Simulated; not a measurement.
Structure data:

Space group P6_3mc (No. 186). a = 4.002 Å, b = 4.002 Å, c = 6.578 Å, α = 90.00°, β = 90.00°, γ = 120.00°
```csv
atom,site,symmetry,x,y,z
Al,2b,3m.,0.3333,0.6667,0.0007
As,2b,3m.,0.3333,0.6667,0.3905
```

Q: Work out the structure from the coordinates.

A: The solid is AlAs. It is primitive hexagonal, space group P6_3mc (No. 186). This arrangement goes by the name wurtzite. There are 4 atoms in the cell: 2 Al, 2 As. The polyhedra are AlAs4 tetrahedra; they share corners. The coordination shell of Al holds four As in a tetrahedral arrangement at 2.42 to 2.56 Å. Each As atom has four Al in a tetrahedral arrangement at 2.42 to 2.56 Å around it. The bonds build a three-dimensional framework.

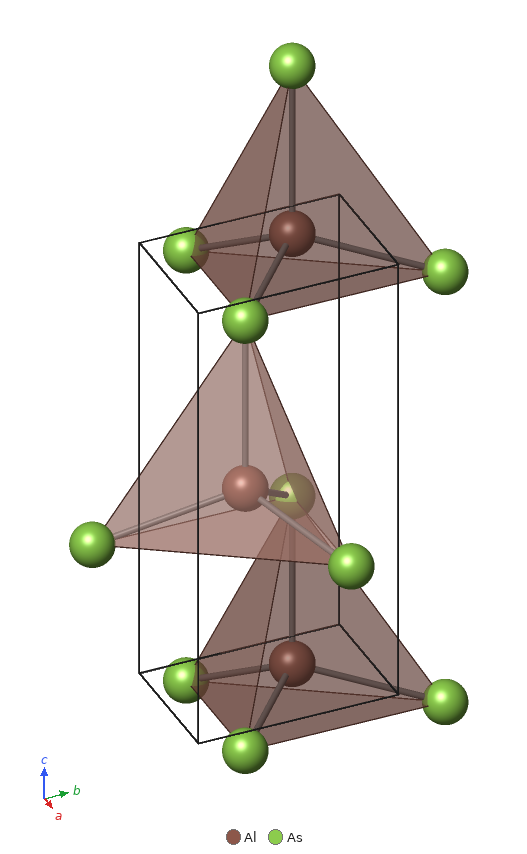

An orthographic polyhedral view of the structure, slightly off an axis. Lines trace the edges of the conventional unit cell. Some atoms of the next cells are drawn as well. Colours: aluminium brown, arsenic green.

Starting structure: a structure listed in the Materials Project. The cell was then strained or its atoms displaced on purpose. It went into a calculation with the program.

At this level of theory the cell isn't at rest (force components up to 0.8 eV/Å), so its distances can differ from those at equilibrium, the more so the softer the solid.

The PBE single point behind this (4 atoms in its input) took 4.8 s of wall time on one thread (processor not recorded). The program was a development build.
